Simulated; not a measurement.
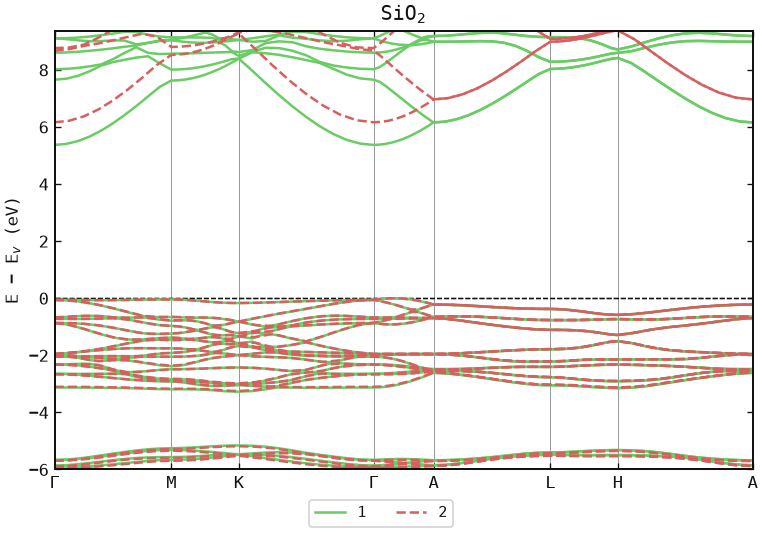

Band structures of SiO2, space group P6_322, 12 atoms in the cell (a = 5.069 Å, c = 8.558 Å (hexagonal axes)), by two methods on the same cell. Each is counted from its own valence-band top.

**Which curve is which? The methods: r2SCAN, LDA.**

1 is LDA; 2 is r2SCAN. LDA gives a gap of 5.37 eV along the path and r2SCAN gives a gap of 6.17 eV along the path.

Settings. LDA: all-electron LAPW, no spin polarisation, no spin-orbit coupling, 6×6×3 k mesh, Fermi-Dirac smearing of 0.05 eV. r2SCAN: all-electron LAPW, no spin polarisation, no spin-orbit coupling, 6×6×3 k mesh, Fermi-Dirac smearing of 0.05 eV.

LDA, GGA and most meta-GGA functionals understate gaps. The usual form of SiO2 is α-quartz.

Run times: of two timed runs behind this (inputs of 12 atoms), the shorter needed 34 s of wall time and the longer 3.2 min, on 8 threads of AMD EPYC (Zen 3) or AMD EPYC 9R45 (Zen 5). The hosts were shared, and the program was a development build.
